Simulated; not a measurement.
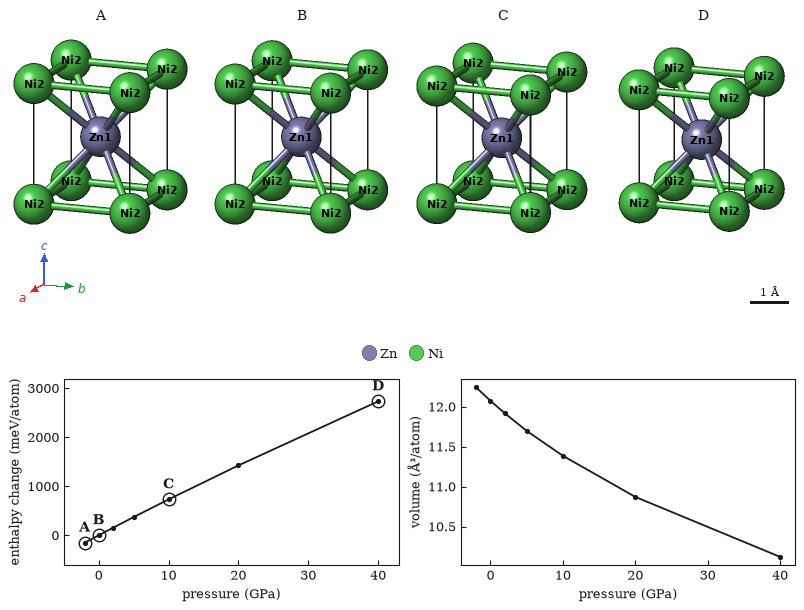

Members of a series of calculations on solid ZnNi (set up in P4/mmm), marked on the first curve. The picture is a ball-and-stick view of the cell of the calculation, seen slightly off an axis.

Level of theory: DFT PBE, scalar-relativistic, plane waves, PAW. (plane-wave cutoff 420 eV; k-point mesh 16 × 16 × 14; occupations gaussian; smearing width 0.1 eV; no spin polarisation)

Q: Describe the series.

A: The structure is relaxed at several pressures. A (pressure −2.0 GPa): enthalpy change −152 meV/atom, volume 12.24 Å³ per atom. B (pressure 0.0 GPa): enthalpy change 0.0 meV/atom, volume 12.07 Å³ per atom. C (pressure 10.0 GPa): enthalpy change 731 meV/atom, volume 11.39 Å³ per atom. D (pressure 40.0 GPa): enthalpy change 2732 meV/atom, volume 10.12 Å³ per atom. The rest compares A with D. The drawn cell changes as follows: a = b 2.725 → 2.561 Å (−6.0 %), c 3.297 → 3.086 Å (−6.4 %); the volume changes by −17.3 %. Some distances before and after: Zn–Zn 2.725 → 2.561 Å, Ni–Ni 2.725 → 2.561 Å, Ni–Zn 2.536 → 2.379 Å.

Timing: 7 of the runs behind this (inputs of 2 atoms) took 26 to 56 s of wall time each (median 34 s), on 1 to 2 threads of Arm Neoverse N1 (where recorded). Of these: PBE cell relaxation, 56 s on 2 threads. Some hosts were shared, and the program was a development build.
